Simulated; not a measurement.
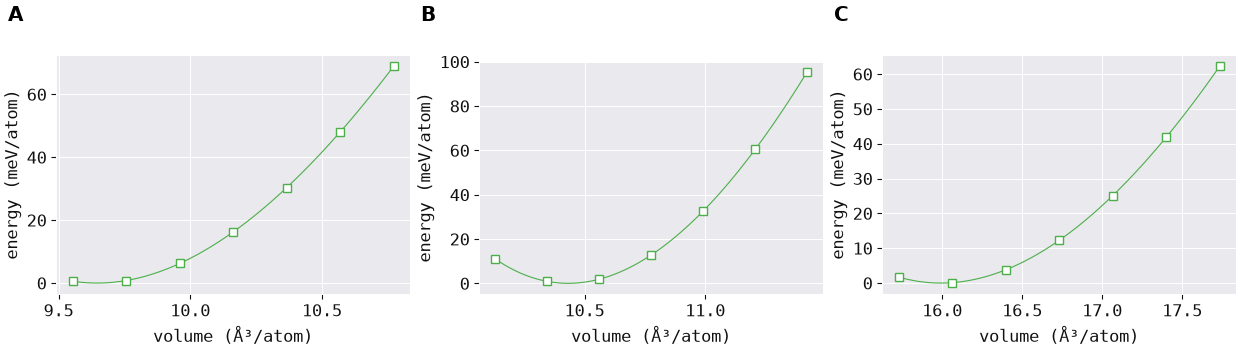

Each panel shows the energy against volume for one of these solids: CuO, Cc (No. 9); TaN, P-6m2 (No. 187); Ti, Fm-3m (No. 225).

Method: plane-wave DFT, no spin polarisation; energies at scaled volumes of the given cell, shape and fractions fixed, counted from the fit's minimum, third-order Birch-Murnaghan fit. Level: LDA.

Match the panels to the solids.

Answer. A is CuO (energy from 0.60 meV/atom to 68.92 meV/atom, V0 9.646 Å³/atom, B0 208 GPa); B is TaN (energy from 0.86 meV/atom to 95.46 meV/atom, V0 10.43 Å³/atom, B0 382 GPa); C is Ti (energy from 0.11 meV/atom to 62.25 meV/atom, V0 15.99 Å³/atom, B0 123 GPa).

For CuO, limits of the calculation: the atomic fractions, and in a volume scan the shape, are frozen while scaling, which makes layered, chain and framework solids too stiff.

For TaN, limits of the calculation: the atomic fractions, and in a volume scan the shape, are frozen while scaling, which makes layered, chain and framework solids too stiff.

Timing: 3 timed runs behind this (LDA equation of state) took 4.6 to 49 s of wall time each, on 2 threads of AMD EPYC 7R13 (Zen 3) or AMD EPYC 7R43 (Zen 3). The hosts were shared, and the program was a development build.
